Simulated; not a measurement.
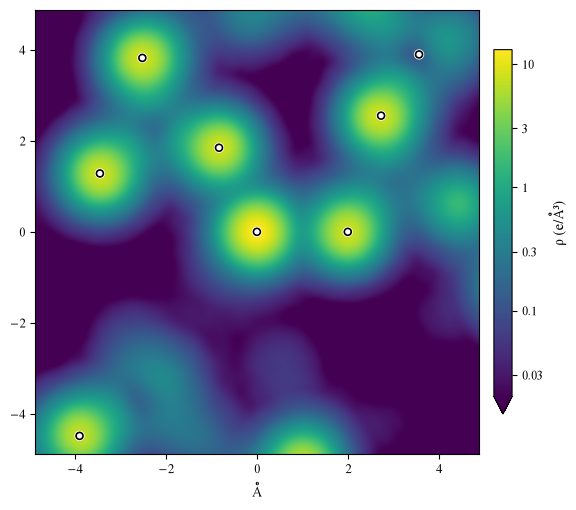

A point defect in SiO2, in a 48-site supercell (relaxed): valence pseudo-density, on a plane through the defect site (centre) and two of its neighbours; periodic copies of the defect may show near the edges. Circles mark nuclei.

Host space group Ima2; k mesh 1×2×1, Gaussian smearing of 0.05 eV; spin-polarised. The whole host distorts in the relaxation (its database cell isn't a minimum at this level), so more than the defect changes. Periodic copies of the defect are only 8.0 Å apart, so its states may overlap. The defect started at one place with small seeded moments; other sites and spin states weren't tried.

Method: DFT PBE, scalar-relativistic, plane waves, PAW.

**Which defect is it: In on a silicon site, interstitial Li or interstitial H?**

In on a silicon site: the site holds an atom whose density differs from that of its host twins. Counted by group (filled d shells left out), the cell holds 1 valence electron fewer than the perfect one, and a moment of 1.0 μB.

Run times: 2.8 min (neutral defect) and 6.7 s (perfect supercell), on 4 threads of Arm Neoverse V1, on a shared host.
